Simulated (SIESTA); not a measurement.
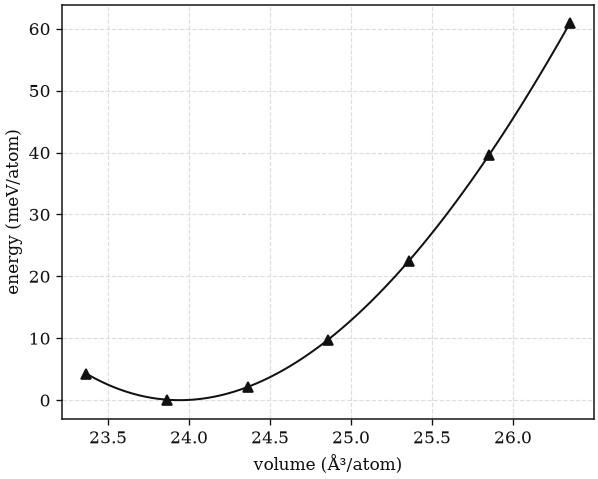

The picture above shows the energy against volume.

How it was computed, with SIESTA 5.4.2: DFT in numerical atomic orbitals with pseudopotentials, no spin polarisation; energies at scaled volumes of the given cell, shape and fractions fixed, counted from the fit's minimum, third-order Birch-Murnaghan fit. Level: LDA.

For which of these solids was it computed?
A. HfSeS, P3m1 (No. 156)
B. Si, I4_1/amd (No. 141)
C. Cu, I4/mmm (No. 139)

A, HfSeS: energy from 0.07 meV/atom to 60.85 meV/atom, V0 23.94 Å³/atom, B0 95.2 GPa. The others give: Cu, energy from 0.71 meV/atom to 71.53 meV/atom, V0 10.89 Å³/atom, B0 198 GPa; Si, energy from 0.00 meV/atom to 20.12 meV/atom, V0 14.93 Å³/atom, B0 111 GPa.

For Cu, limits of the calculation: mulliken charges of long orbitals; short basis over semicore shells; the atomic fractions, and in a volume scan the shape, are frozen while scaling, which makes layered, chain and framework solids too stiff.

For HfSeS, limits of the calculation: mulliken charges of long orbitals; short basis over semicore shells; the atomic fractions, and in a volume scan the shape, are frozen while scaling, which makes layered, chain and framework solids too stiff.

For Si, limits of the calculation: mulliken charges of long orbitals; the atomic fractions, and in a volume scan the shape, are frozen while scaling, which makes layered, chain and framework solids too stiff.

Run times: 3 timed runs behind this (LDA equation of state) took 2.4 to 10 min of wall time each, on one thread of various Arm Neoverse and Intel Xeon processors. The hosts were shared with other jobs, which can slow a run.
